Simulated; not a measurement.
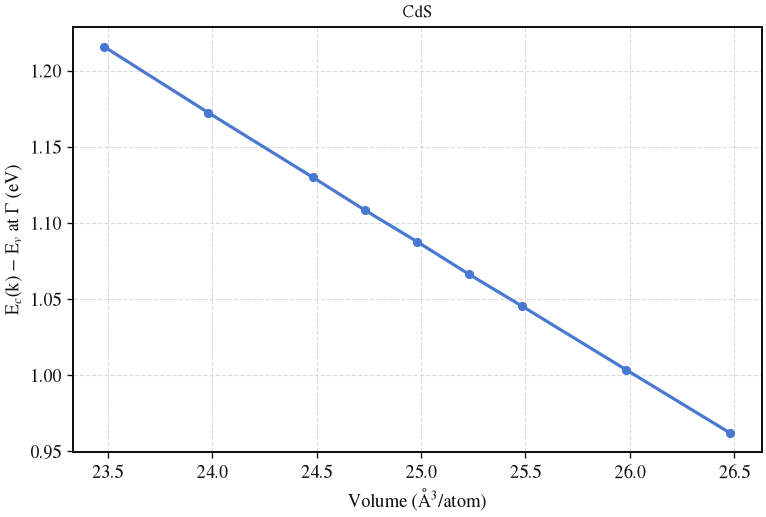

Lowest conduction level at Γ, counted from the valence-band top at Γ.

System: wurtzite CdS, space group P6_3mc, 4 atoms in the cell. The cell is scaled at fixed shape and fractional positions. At 24.98 Å³/atom, a = 4.135 Å, c = 6.749 Å (hexagonal axes). Level of theory: PBEsol, all-electron LAPW, no spin polarisation, no spin-orbit coupling, 7×7×4 k mesh, Fermi-Dirac smearing of 0.01 eV.

**How does this level move from 23.48 Å³/atom to 26.48 Å³/atom?**

Γ falls by 0.26 eV.

**What is the deformation potential dE/d ln V?**

A straight line against ln V has a slope of −2.1 eV at Γ.

The values:
```
       volume  Γ (eV)  pressure (GPa)
23.48 Å³/atom    1.22             3.7
23.98 Å³/atom    1.17             2.1
24.48 Å³/atom    1.13             0.7
24.73 Å³/atom    1.11             0.1
24.98 Å³/atom    1.09            −0.5
25.23 Å³/atom    1.07            −1.1
25.48 Å³/atom    1.05            −1.6
25.98 Å³/atom    1.00            −2.6
26.48 Å³/atom    0.96            −3.5
```

LDA, GGA and most meta-GGA functionals understate gaps.

Run times: 9 timed runs behind this (inputs of 4 atoms) took 23 to 44 s of wall time each (median 23 s), on one thread of Intel Xeon 6975P-C (Granite Rapids). Launch command: `dft run input.yaml --threads 1 --pin off --max-ram 6144MiB --backend cpu --events-out ev --progress --plain --runs-dir out`. The hosts were shared with other jobs. The program was a development build.
